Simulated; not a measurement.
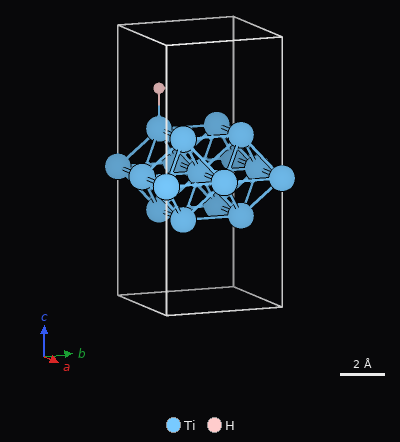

*The starting structure (ball-and-stick view of the cell of the calculation, with the vacuum cut short, seen slightly off an axis). An atom can appear more than once, as a periodic image.*

Near neighbours in the periodic cell (some may lie outside the picture): Ti has 8 Ti at 2.80 to 2.91 Å; Ti has 12 Ti at 2.80 to 2.91 Å; Ti has 1 H at 1.92 Å and 8 Ti at 2.80 to 2.91 Å; H has 1 Ti at 1.92 Å.

**Geometry relaxation, with input and output: Ti12H (part 1 of 2)**

System: Ti12H (slab, 13 atoms in the cell).
Method: DFT PBE, scalar-relativistic, plane waves, PAW, PAW set soft_1, no spin polarisation.

The structure derives from an entry of the Crystallography Open Database. The input holds or restrains some coordinates.

**The program's output**
```
Engine: dft, aarch64-unknown-linux-gnu
Pseudopotentials: kind: paw
Pseudopotential: Ti, paw, valence charge 12, recommended cutoff 420 eV (normal), [file]
Pseudopotential: H, paw, valence charge 1, recommended cutoff 420 eV (normal), [file]
Functional definition: PBE
  parameter kappa = 0.804
  parameter beta = 0.06672455060314922
  exchange = pbe_x(kappa = kappa, mu = beta*pi^2/3)
  correlation = pbe_c(beta = beta)
Crystal: 13 atoms, lattice volume = 652.837 Å³
Basis set: ecut = 420 eV, 12829 PW (Γ), exchange–correlation on 80×80×270 points (8 copies of the dense FFT grid, shifted against one another)
Bands: 87, of which v1, the nominal top of the filled ones, is band 73 counted from 1 (72 counted from 0)
Symmetry: 8 space group operations
Space group: P4mm (ITA 99), of the structure as read, at distance tolerance 8.7e-5 Å
k-points: 6 of 25
Non-local potential: Ti, projectors of the file, l = 0: 3, l = 1: 2, l = 2: 3, l = 3: 1
Non-local potential: H, projectors of the file, l = 0: 2, l = 1: 1
PAW form: soft (Blöchl's): semilocal exchange-correlation on the pseudo side does not see the compensation charge
PAW one-centre angular grid: Ti, 590 points (default); XC on 64 Gauss nodes
PAW one-centre angular grid: H, 110 points (default); XC on 64 Gauss nodes
Initial density: superposition of atomic densities (neutral atoms: chi_scale 0, normalization atom)
Initial wavefunctions: pseudopotential atomic-orbital guess
Functional: x = pbe(κ = 0.804, μ = 0.2195149727645171), c = pbe(β = 0.06672455060314922)
SCF iter   1: F=—  HF=-30020.863360 eV  |F-HF|=—  |Δ(HF+E_count)|=         —  Δρ=6.31e-2  dr2=1.52e2  ethr=3.10e-3  p=0.000 e·Å  D=1.70e-7 V/Å  ΔV_dip=-0.00 eV  dr2_dipole=1.30e0  V_vac-E_F(+/−)=8.20/8.20 eV  ⟨swp⟩=9.7  Hψ=2583  notcnv=0
efield: sawtooth ramp at fractional position 0.8355 (placed from the atoms, in the widest stretch of the axis that holds none; the zero of the levels goes with the place), width 0.0400; the density the first Hamiltonian is built on has a dipole p = 0.000 e·Å; the dipole correction subtracts the counter field D = 1.70e-7 V/Å, which shifts the + side's vacuum level by -0.00 eV against the − side's; the planar-averaged density in the ramp window peaks in size at 7.1e-7 e/Å³
preconditioner: auto → LDOS  [metal: Δε(μ)=0.056 eV  Ē_g=2.892 eV  σ=0.100 eV  W_gap=0.30  n_scr=92 (ndim 8)  ℏωp=10.2 eV  f_vac=0.557  D(μ)=9.40/eV (n_scr^D=48)  β→1.0]
SCF iter   2: F=—  HF=-30033.408426 eV  |F-HF|=—  |Δ(HF+E_count)|=    1.25e1  Δρ=9.20e-2  dr2=4.90e2  ethr=3.10e-3  p=-0.608 e·Å  D=-1.68e-1 V/Å  ΔV_dip=3.25 eV  dr2_dipole=5.45e1  V_vac-E_F(+/−)=2.31/-0.95 eV  ⟨swp⟩=11.0  Hψ=3604  notcnv=0  defer=42  recentre
SCF iter   3: F=—  HF=-30005.695659 eV  |F-HF|=—  |Δ(HF+E_count)|=    2.77e1  Δρ=1.54e-2  dr2=1.20e1  ethr=3.10e-3  p=-0.183 e·Å  D=-5.07e-2 V/Å  ΔV_dip=0.98 eV  dr2_dipole=2.81e-1  V_vac-E_F(+/−)=6.10/5.13 eV  ⟨swp⟩=9.3  Hψ=2704  notcnv=0  defer=10
SCF iter   4: F=—  HF=-30004.345013 eV  |F-HF|=—  |Δ(HF+E_count)|=    1.35e0  Δρ=6.08e-3  dr2=7.52e-1  ethr=3.10e-3  p=0.017 e·Å  D=4.76e-3 V/Å  ΔV_dip=-0.09 eV  dr2_dipole=9.36e-2  V_vac-E_F(+/−)=4.98/5.07 eV  ⟨swp⟩=4.7  Hψ=917  notcnv=0  defer=12
SCF iter   5: F=—  HF=-30004.323756 eV  |F-HF|=—  |Δ(HF+E_count)|=   2.13e-2  Δρ=3.30e-3  dr2=2.62e-1  ethr=5.19e-4  p=-0.063 e·Å  D=-1.74e-2 V/Å  ΔV_dip=0.34 eV  dr2_dipole=1.52e-2  V_vac-E_F(+/−)=4.73/4.39 eV  ⟨swp⟩=5.2  Hψ=1049  notcnv=0  defer=11
SCF iter   6: F=—  HF=-30004.330625 eV  |F-HF|=—  |Δ(HF+E_count)|=   6.87e-3  Δρ=2.98e-3  dr2=1.72e-1  ethr=1.81e-4  p=-0.098 e·Å  D=-2.72e-2 V/Å  ΔV_dip=0.53 eV  dr2_dipole=2.29e-2  V_vac-E_F(+/−)=4.64/4.12 eV  ⟨swp⟩=2.7  Hψ=771  notcnv=0  defer=8
SCF iter   7: F=—  HF=-30004.329809 eV  |F-HF|=—  |Δ(HF+E_count)|=   8.15e-4  Δρ=1.36e-3  dr2=7.25e-2  ethr=1.19e-4  p=-0.102 e·Å  D=-2.82e-2 V/Å  ΔV_dip=0.54 eV  dr2_dipole=7.03e-3  V_vac-E_F(+/−)=4.66/4.11 eV  ⟨swp⟩=2.0  Hψ=630  notcnv=0  defer=8
SCF iter   8: F=—  HF=-30004.327199 eV  |F-HF|=—  |Δ(HF+E_count)|=   2.61e-3  Δρ=5.04e-4  dr2=1.58e-2  ethr=5.00e-5  p=-0.111 e·Å  D=-3.09e-2 V/Å  ΔV_dip=0.60 eV  dr2_dipole=1.25e-4  V_vac-E_F(+/−)=4.64/4.05 eV  ⟨swp⟩=1.7  Hψ=540  notcnv=0  defer=8
SCF iter   9: F=—  HF=-30004.326574 eV  |F-HF|=—  |Δ(HF+E_count)|=   6.25e-4  Δρ=2.79e-4  dr2=4.92e-3  ethr=1.09e-5  p=-0.128 e·Å  D=-3.56e-2 V/Å  ΔV_dip=0.69 eV  dr2_dipole=9.74e-4  V_vac-E_F(+/−)=4.59/3.91 eV  ⟨swp⟩=2.8  Hψ=648  notcnv=0  defer=8
SCF iter  10: F=—  HF=-30004.327153 eV  |F-HF|=—  |Δ(HF+E_count)|=   5.79e-4  Δρ=1.66e-4  dr2=1.03e-3  ethr=3.39e-6  p=-0.139 e·Å  D=-3.85e-2 V/Å  ΔV_dip=0.74 eV  dr2_dipole=2.72e-4  V_vac-E_F(+/−)=4.58/3.84 eV  ⟨swp⟩=2.3  Hψ=559  notcnv=0  defer=8
SCF iter  11: F=—  HF=-30004.327181 eV  |F-HF|=—  |Δ(HF+E_count)|=   2.86e-5  Δρ=5.39e-5  dr2=4.80e-5  ethr=7.12e-7  p=-0.142 e·Å  D=-3.94e-2 V/Å  ΔV_dip=0.76 eV  dr2_dipole=6.73e-6  V_vac-E_F(+/−)=4.57/3.81 eV  ⟨swp⟩=2.2  Hψ=642  notcnv=0  defer=8
SCF iter  12: F=-30004.327220 eV  HF=-30004.327212 eV  |F-HF|=8.95e-6  |Δ(HF+E_count)|=   3.01e-5  Δρ=1.71e-5  dr2=2.54e-6  ethr=1.08e-8  p=-0.143 e·Å  D=-3.97e-2 V/Å  ΔV_dip=0.77 eV  dr2_dipole=5.13e-8  V_vac-E_F(+/−)=4.57/3.81 eV  ⟨swp⟩=25.2  Hψ=3400  notcnv=0
WARN: efield: at this solve's end the planar-averaged density reaches 1.12e-5 e/Å³ inside the ramp window [0.7837, 0.9273] (bound 1e-5 e/Å³); the window's nearer edge stands 5.40 Å from this solve's nearest atom along the axis. Its work functions, free energy, forces, stress, dipole, levels and responses can be off, and this figure does not tell by how much. A short vacuum, a low `basis.ecutwfc` or `basis.ecutrho_ratio` and negative occupations (`scf.occupations.method`) can put density there. See the manual's quickstart, § The vacuum guard
SCF 1 converged in 12 iterations: F = -30004.327220 eV  dr2 = 2.54e-6
  greatest PAW one-centre occupation: 0.999 electrons in one spin orbital (limit 2), on the Ti atom at site 5 (counted from 0), in its partial waves of l = 0
relax step   1: F+E_penalty+E_count = -30004.32722048 eV  Δ(F+E_penalty+E_count) = +0.000e0 eV  max|allowed force component| = 6.294e-1 eV/Å  Δτ_max = 0.0000 Å  (12 SCF iters, dr2 threshold 1.56e-5 eV, accepted)
Initial density: handed on by an earlier stage of this run
Initial wavefunctions: those handed on with the density
iter 1 solved again at ethr=2.97e-4 eV; its pass at ethr=3.10e-3 eV (dr2=4.31e-1 eV) is discarded
SCF iter   1: F=—  HF=-30004.366644 eV  |F-HF|=—  |Δ(HF+E_count)|=         —  Δρ=5.26e-3  dr2=4.38e-1  ethr=2.97e-4  p=-0.143 e·Å  D=-3.97e-2 V/Å  ΔV_dip=0.77 eV  dr2_dipole=3.80e-2  V_vac-E_F(+/−)=4.58/3.82 eV  ⟨swp⟩=1.0  Hψ=1462  notcnv=0  defer=18
efield: sawtooth ramp at fractional position 0.8355 (handed on by an earlier solve), width 0.0400; the density the first Hamiltonian is built on has a dipole p = -0.143 e·Å; the dipole correction subtracts the counter field D = -3.97e-2 V/Å, which shifts the + side's vacuum level by +0.77 eV against the − side's; the planar-averaged density in the ramp window peaks in size at 8.7e-6 e/Å³
preconditioner: auto → LDOS  [metal: Δε(μ)=0.031 eV  Ē_g=2.211 eV  σ=0.100 eV  W_gap=0.17  n_scr=92 (ndim 8)  ℏωp=10.2 eV  f_vac=0.581  D(μ)=29.55/eV (n_scr^D=260)  β→1.0]
SCF iter   2: F=—  HF=-30004.330032 eV  |F-HF|=—  |Δ(HF+E_count)|=   3.66e-2  Δρ=1.20e-3  dr2=1.71e-2  ethr=2.97e-4  p=-0.115 e·Å  D=-3.19e-2 V/Å  ΔV_dip=0.62 eV  dr2_dipole=1.13e-4  V_vac-E_F(+/−)=4.43/3.81 eV  ⟨swp⟩=2.0  Hψ=670  notcnv=0  defer=18
SCF iter   3: F=—  HF=-30004.331510 eV  |F-HF|=—  |Δ(HF+E_count)|=   1.48e-3  Δρ=8.24e-4  dr2=9.91e-3  ethr=1.18e-5  p=-0.111 e·Å  D=-3.07e-2 V/Å  ΔV_dip=0.59 eV  dr2_dipole=1.11e-3  V_vac-E_F(+/−)=4.41/3.81 eV  ⟨swp⟩=3.0  Hψ=1020  notcnv=0  defer=20
SCF iter   4: F=—  HF=-30004.330499 eV  |F-HF|=—  |Δ(HF+E_count)|=   1.01e-3  Δρ=1.97e-4  dr2=8.66e-4  ethr=6.84e-6  p=-0.110 e·Å  D=-3.04e-2 V/Å  ΔV_dip=0.59 eV  dr2_dipole=7.04e-5  V_vac-E_F(+/−)=4.40/3.81 eV  ⟨swp⟩=2.0  Hψ=757  notcnv=0  defer=20
SCF iter   5: F=—  HF=-30004.330527 eV  |F-HF|=—  |Δ(HF+E_count)|=   2.73e-5  Δρ=1.08e-4  dr2=1.23e-4  ethr=5.97e-7  p=-0.108 e·Å  D=-2.98e-2 V/Å  ΔV_dip=0.58 eV  dr2_dipole=8.99e-7  V_vac-E_F(+/−)=4.39/3.81 eV  ⟨swp⟩=2.2  Hψ=655  notcnv=0  defer=20
SCF iter   6: F=-30004.330526 eV  HF=-30004.330525 eV  |F-HF|=1.25e-6  |Δ(HF+E_count)|=   2.10e-6  Δρ=2.60e-5  dr2=7.41e-6  ethr=1.71e-8  p=-0.107 e·Å  D=-2.97e-2 V/Å  ΔV_dip=0.57 eV  dr2_dipole=3.37e-7  V_vac-E_F(+/−)=4.39/3.81 eV  ⟨swp⟩=13.5  Hψ=2498  notcnv=0
WARN: efield: at this solve's end the planar-averaged density reaches 1.02e-5 e/Å³ inside the ramp window [0.7837, 0.9273] (bound 1e-5 e/Å³), and -8.11e-7 e/Å³ on another of its planes; the window's nearer edge stands 5.40 Å from this solve's nearest atom along the axis. Its work functions, free energy, forces, stress, dipole, levels and responses can be off, and this figure does not tell by how much. A short vacuum, a low `basis.ecutwfc` or `basis.ecutrho_ratio` and negative occupations (`scf.occupations.method`) can put density there. See the manual's quickstart, § The vacuum guard
SCF 2 converged in 6 iterations: F = -30004.330526 eV  dr2 = 7.41e-6
  greatest PAW one-centre occupation: 0.999 electrons in one spin orbital (limit 2), on the Ti atom at site 6 (counted from 0), in its partial waves of l = 0
relax step   2: F+E_penalty+E_count = -30004.33052587 eV  Δ(F+E_penalty+E_count) = -3.305e-3 eV  max|allowed force component| = 7.597e-1 eV/Å  Δτ_max = 0.1950 Å  (6 SCF iters, dr2 threshold 2.48e-5 eV, accepted)
SCF iter   1: F=—  HF=-30004.366803 eV  |F-HF|=—  |Δ(HF+E_count)|=         —  Δρ=2.11e-3  dr2=6.67e-2  ethr=4.29e-4  p=-0.107 e·Å  D=-2.97e-2 V/Å  ΔV_dip=0.57 eV  dr2_dipole=5.13e-3  V_vac-E_F(+/−)=4.38/3.81 eV  ⟨swp⟩=2.0  Hψ=838  notcnv=0  defer=7
efield: sawtooth ramp at fractional position 0.8323 (placed anew in the vacuum of the place that an earlier solve handed on: the zero of the levels moves with the ramp), width 0.0400; the density the first Hamiltonian is built on has a dipole p = -0.107 e·Å; the dipole correction subtracts the counter field D = -2.97e-2 V/Å, which shifts the + side's vacuum level by +0.57 eV against the − side's; the planar-averaged density in the ramp window peaks in size at 8.1e-6 e/Å³
preconditioner: auto → LDOS  [metal: Δε(μ)=0.033 eV  Ē_g=2.202 eV  σ=0.100 eV  W_gap=0.18  n_scr=92 (ndim 8)  ℏωp=10.2 eV  f_vac=0.581  D(μ)=29.67/eV (n_scr^D=260)  β→1.0]
SCF iter   2: F=—  HF=-30004.361439 eV  |F-HF|=—  |Δ(HF+E_count)|=   5.36e-3  Δρ=5.40e-4  dr2=2.71e-3  ethr=4.60e-5  p=-0.118 e·Å  D=-3.28e-2 V/Å  ΔV_dip=0.63 eV  dr2_dipole=1.85e-6  V_vac-E_F(+/−)=4.44/3.81 eV  ⟨swp⟩=2.0  Hψ=741  notcnv=0  defer=7
SCF iter   3: F=—  HF=-30004.361853 eV  |F-HF|=—  |Δ(HF+E_count)|=   4.14e-4  Δρ=3.10e-4  dr2=1.25e-3  ethr=1.87e-6  p=-0.118 e·Å  D=-3.28e-2 V/Å  ΔV_dip=0.63 eV  dr2_dipole=9.50e-5  V_vac-E_F(+/−)=4.45/3.81 eV  ⟨swp⟩=2.7  Hψ=973  notcnv=0  defer=7
SCF iter   4: F=—  HF=-30004.361753 eV  |F-HF|=—  |Δ(HF+E_count)|=   9.95e-5  Δρ=1.02e-4  dr2=1.45e-4  ethr=8.65e-7  p=-0.119 e·Å  D=-3.30e-2 V/Å  ΔV_dip=0.64 eV  dr2_dipole=1.34e-5  V_vac-E_F(+/−)=4.45/3.81 eV  ⟨swp⟩=2.2  Hψ=702  notcnv=0  defer=7
SCF iter   5: F=-30004.361725 eV  HF=-30004.361745 eV  |F-HF|=1.96e-5  |Δ(HF+E_count)|=   8.01e-6  Δρ=4.09e-5  dr2=2.38e-5  ethr=2.49e-8  p=-0.119 e·Å  D=-3.31e-2 V/Å  ΔV_dip=0.64 eV  dr2_dipole=1.01e-6  V_vac-E_F(+/−)=4.45/3.81 eV  ⟨swp⟩=12.2  Hψ=2332  notcnv=0
SCF 3 converged in 5 iterations: F = -30004.361725 eV  dr2 = 2.38e-5
  greatest PAW one-centre occupation: 0.999 electrons in one spin orbital (limit 2), on the Ti atom at site 7 (counted from 0), in its partial waves of l = 0
relax step   3: F+E_penalty+E_count = -30004.36172541 eV  Δ(F+E_penalty+E_count) = -3.120e-2 eV  max|allowed force component| = 1.191e-1 eV/Å  Δτ_max = 0.0735 Å  (5 SCF iters, dr2 threshold 3.61e-5 eV, accepted)
SCF iter   1: F=—  HF=-30004.362639 eV  |F-HF|=—  |Δ(HF+E_count)|=         —  Δρ=4.31e-4  dr2=2.91e-3  ethr=2.04e-5  p=-0.119 e·Å  D=-3.31e-2 V/Å  ΔV_dip=0.64 eV  dr2_dipole=2.29e-4  V_vac-E_F(+/−)=4.45/3.81 eV  ⟨swp⟩=2.0  Hψ=748  notcnv=0
efield: sawtooth ramp at fractional position 0.8323 (handed on by an earlier solve), width 0.0400; the density the first Hamiltonian is built on has a dipole p = -0.119 e·Å; the dipole correction subtracts the counter field D = -3.31e-2 V/Å, which shifts the + side's vacuum level by +0.64 eV against the − side's; the planar-averaged density in the ramp window peaks in size at 8.0e-6 e/Å³
preconditioner: auto → LDOS  [metal: Δε(μ)=0.032 eV  Ē_g=2.201 eV  σ=0.100 eV  W_gap=0.17  n_scr=92 (ndim 8)  ℏωp=10.2 eV  f_vac=0.581  D(μ)=29.65/eV (n_scr^D=260)  β→1.0]
SCF iter   2: F=—  HF=-30004.362392 eV  |F-HF|=—  |Δ(HF+E_count)|=   2.47e-4  Δρ=1.19e-4  dr2=1.67e-4  ethr=2.01e-6  p=-0.122 e·Å  D=-3.39e-2 V/Å  ΔV_dip=0.65 eV  dr2_dipole=4.17e-7  V_vac-E_F(+/−)=4.46/3.81 eV  ⟨swp⟩=2.0  Hψ=740  notcnv=0
SCF iter   3: F=—  HF=-30004.362672 eV  |F-HF|=—  |Δ(HF+E_count)|=   2.80e-4  Δρ=8.46e-5  dr2=9.20e-5  ethr=1.15e-7  p=-0.122 e·Å  D=-3.39e-2 V/Å  ΔV_dip=0.66 eV  dr2_dipole=4.75e-6  V_vac-E_F(+/−)=4.47/3.81 eV  ⟨swp⟩=2.7  Hψ=946  notcnv=0
SCF iter   4: F=—  HF=-30004.362666 eV  |F-HF|=—  |Δ(HF+E_count)|=   5.65e-6  Δρ=2.58e-5  dr2=9.67e-6  ethr=6.34e-8  p=-0.123 e·Å  D=-3.40e-2 V/Å  ΔV_dip=0.66 eV  dr2_dipole=8.89e-7  V_vac-E_F(+/−)=4.47/3.81 eV  ⟨swp⟩=2.0  Hψ=639  notcnv=0
SCF iter   5: F=—  HF=-30004.362666 eV  |F-HF|=—  |Δ(HF+E_count)|=   1.46e-7  Δρ=1.21e-5  dr2=2.08e-6  ethr=6.67e-9  p=-0.123 e·Å  D=-3.40e-2 V/Å  ΔV_dip=0.66 eV  dr2_dipole=6.95e-8  V_vac-E_F(+/−)=4.47/3.81 eV  ⟨swp⟩=2.0  Hψ=763  notcnv=0
SCF iter   6: F=-30004.362666 eV  HF=-30004.362666 eV  |F-HF|=5.20e-8  |Δ(HF+E_count)|=   8.37e-8  Δρ=3.10e-6  dr2=1.65e-7  ethr=6.12e-10  p=-0.123 e·Å  D=-3.40e-2 V/Å  ΔV_dip=0.66 eV  dr2_dipole=3.70e-9  V_vac-E_F(+/−)=4.47/3.81 eV  ⟨swp⟩=11.7  Hψ=1945  notcnv=0
SCF 4 converged in 6 iterations: F = -30004.362666 eV  dr2 = 1.65e-7
relax step   4: F+E_penalty+E_count = -30004.36266575 eV  Δ(F+E_penalty+E_count) = -9.403e-4 eV  max|allowed force component| = 2.670e-3 eV/Å  Δτ_max = 0.0155 Å  (6 SCF iters, dr2 threshold 8.87e-7 eV, accepted)
iter 1 solved again at ethr=1.41e-10 eV; its pass at ethr=3.10e-3 eV (dr2=2.04e-7 eV) is discarded
SCF iter   1: F=—  HF=-30004.362266 eV  |F-HF|=—  |Δ(HF+E_count)|=         —  Δρ=3.33e-6  dr2=2.03e-7  ethr=1.41e-10  p=-0.123 e·Å  D=-3.40e-2 V/Å  ΔV_dip=0.66 eV  dr2_dipole=1.10e-8  V_vac-E_F(+/−)=4.47/3.81 eV  ⟨swp⟩=1.7  Hψ=1265  notcnv=0
efield: sawtooth ramp at fractional position 0.8323 (handed on by an earlier solve), width 0.0400; the density the first Hamiltonian is built on has a dipole p = -0.123 e·Å; the dipole correction subtracts the counter field D = -3.40e-2 V/Å, which shifts the + side's vacuum level by +0.66 eV against the − side's; the planar-averaged density in the ramp window peaks in size at 7.9e-6 e/Å³
preconditioner: auto → LDOS  [metal: Δε(μ)=0.032 eV  Ē_g=2.201 eV  σ=0.100 eV  W_gap=0.17  n_scr=92 (ndim 8)  ℏωp=10.2 eV  f_vac=0.581  D(μ)=29.64/eV (n_scr^D=260)  β→1.0]
SCF iter   2: F=—  HF=-30004.362666 eV  |F-HF|=—  |Δ(HF+E_count)|=   3.99e-4  Δρ=2.29e-6  dr2=7.25e-8  ethr=6.90e-11  p=-0.123 e·Å  D=-3.41e-2 V/Å  ΔV_dip=0.66 eV  dr2_dipole=2.88e-9  V_vac-E_F(+/−)=4.47/3.81 eV  ⟨swp⟩=3.3  Hψ=2042  notcnv=0
SCF iter   3: F=-30004.362666 eV  HF=-30004.362666 eV  |F-HF|=1.73e-8  |Δ(HF+E_count)|=   5.53e-9  Δρ=1.45e-6  dr2=2.76e-8  ethr=5.00e-11  p=-0.123 e·Å  D=-3.41e-2 V/Å  ΔV_dip=0.66 eV  dr2_dipole=4.66e-10  V_vac-E_F(+/−)=4.47/3.81 eV  ⟨swp⟩=2.2  Hψ=1698  notcnv=0
SCF 5 converged in 3 iterations: F = -30004.362666 eV  dr2 = 2.76e-8
relax step   5: F+E_penalty+E_count = -30004.36266585 eV  Δ(F+E_penalty+E_count) = -1.017e-7 eV  max|allowed force component| = 2.571e-3 eV/Å  Δτ_max = 0.0000 Å  (3 SCF iters, accepted)
```

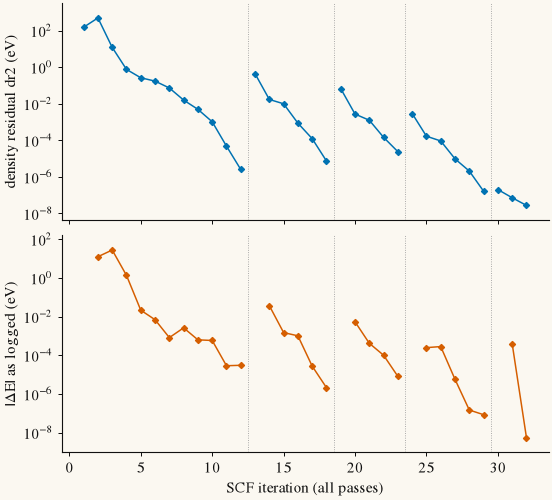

*Convergence of the self-consistent field: density residual dr2 and size of the energy change against the SCF iteration. The dotted lines part the SCF passes of the relaxation: geometry steps, rejected trials and re-solves on a re-selected basis.*

The 5 passes take 3 to 12 iterations each, 32 in all.

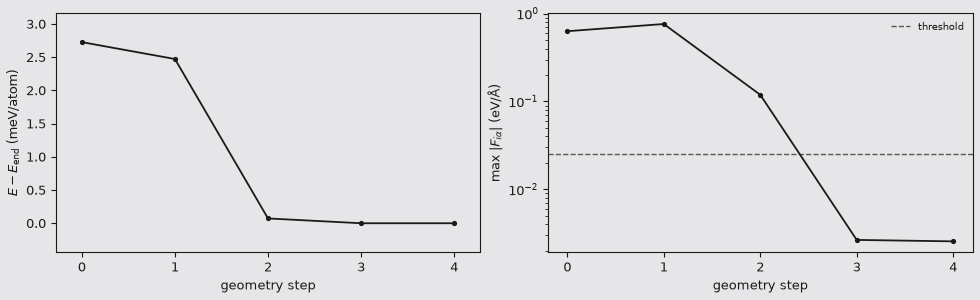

*Progress of the restrained relaxation, step by step (the first geometry is step 0 here and step 1 in the log).*

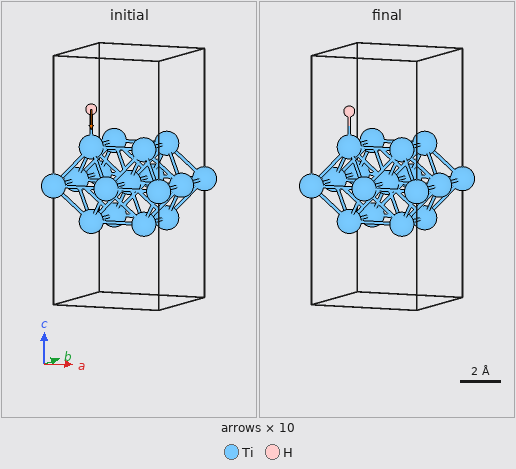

*Before (left) and after (right) the restrained relaxation, at one scale (ball-and-stick view of the cell of the calculation, with the vacuum cut short, seen slightly off an axis). The orange arrows give the displacements, magnified 10 times.*

H13 moves most: 0.11 Å. Ti stays in place. The cell stays as it was. Among the contacts that change: Ti9–H13 1.920 → 1.814 Å. After 4 geometry steps the energy has fallen by 2.7 meV per atom. The largest force component left free by the constraints goes from 0.63 to 0.0026 eV/Å. (Atoms are counted from 1 in the order of the input.)

Timing: a run of the PBE relaxation behind this (13 atoms in its input) took 17 s of wall time on 4 threads of AMD EPYC 9R45 (Zen 5), with a peak memory of 1.5 GiB. Launch command: `dft run input.yaml --threads 4 --pin off --max-ram 12288MiB --backend cpu --events-out ev --progress --plain --runs-dir out`. The host was shared, so the time is rough. The program was a development build.
